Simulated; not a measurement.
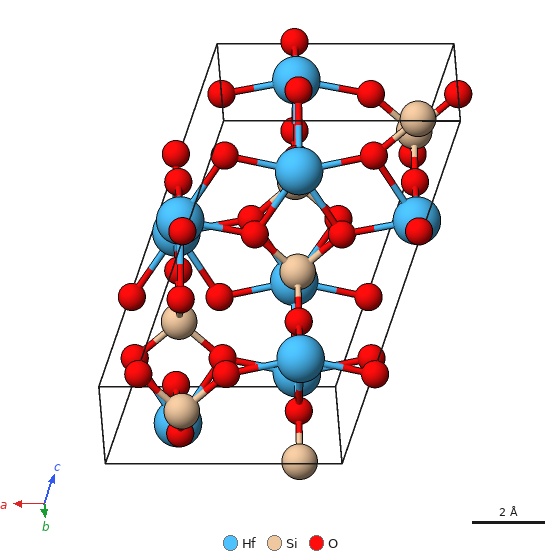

Structure drawing (ball-and-stick), viewed from a general direction. The lines enclose the supercell; boundary atoms appear with their images. The host is HfSiO$_{4}$, in a cell of 36 sites, and the cell is neutral.

Question: What imperfection does the supercell contain?

Answer: An oxygen vacancy. Around the empty site lies one Si at about 1.4 Å.

The calculation used DFT PBEsol, scalar-relativistic, plane waves, PAW, with plane waves up to 420 eV, a 2×2×2 k-point grid, Gaussian smearing of 0.02 eV, collinear spins.

Question: Does the defect carry a magnetic moment?

Answer: No net moment in this solution.

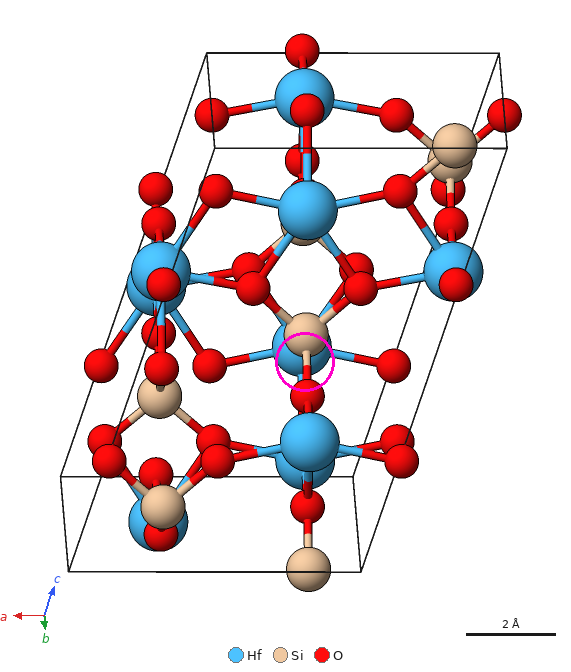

The same cell with a ring at the defect's site.

The atoms were relaxed in the host's cell with the program, DFT PBEsol, scalar-relativistic, plane waves, PAW.

The PBEsol relaxation behind this (35 atoms in its input) needed 3.7 min on 8 threads of Arm Neoverse N1, with a peak memory of 3 GiB. The machine was shared with other jobs. The program was a development build.
